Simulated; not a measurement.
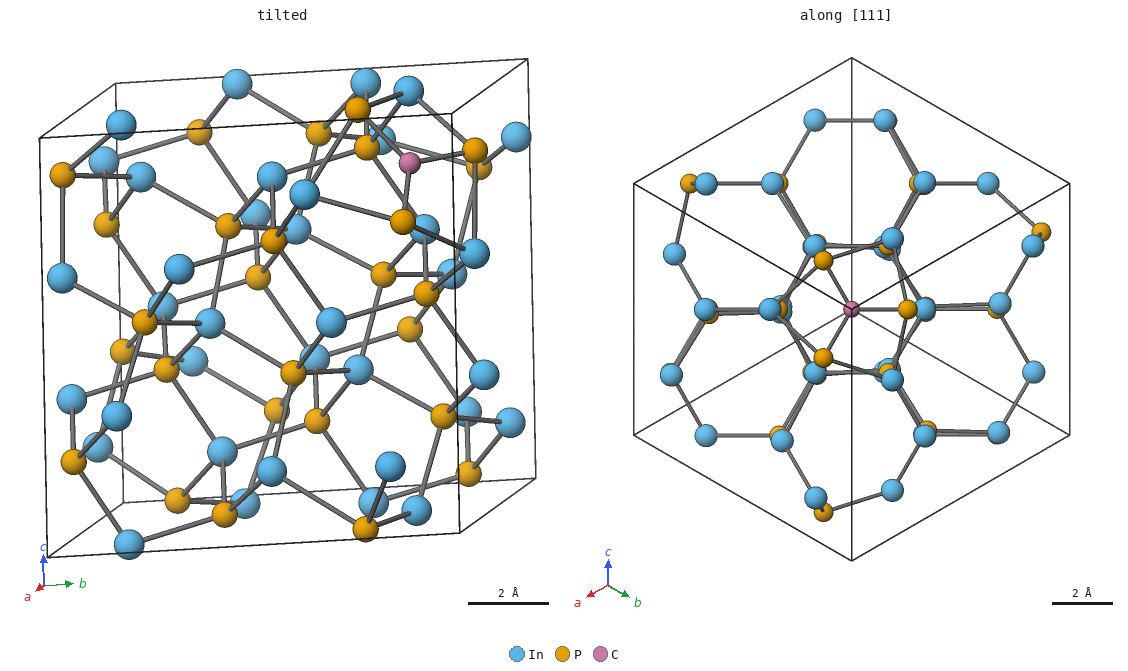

Drawn in the ball-and-stick manner and seen slightly off an axis and along [111]. One simulation cell is outlined, and atoms on its boundary appear in each equivalent place. Cell: a = 10.884 Å, b = 10.884 Å, c = 10.884 Å, α = 84.04°, β = 84.04°, γ = 84.04°.

- It has the composition In$_{24}$P$_{24}$C.
- Space group: R3 (No. 146). Lattice: rhombohedral (trigonal R).
- The cell comprises 1 formula unit: 24 In, 24 P, 1 C.
- Each In atom has four P at about 2.5 to 2.9 Å around it. C bonds to three P in a trigonal planar arrangement at about 1.9 Å.
- Numbers of contacts at bonding distance: P 4 to 5 (mean 4.1).
- The bonds build a three-dimensional framework.

The cell started as a structure listed in the Materials Project, repeated into a supercell with a point defect put in. The atoms were relaxed in a fixed cell with the program, DFT PBE, scalar-relativistic, plane waves, PAW.
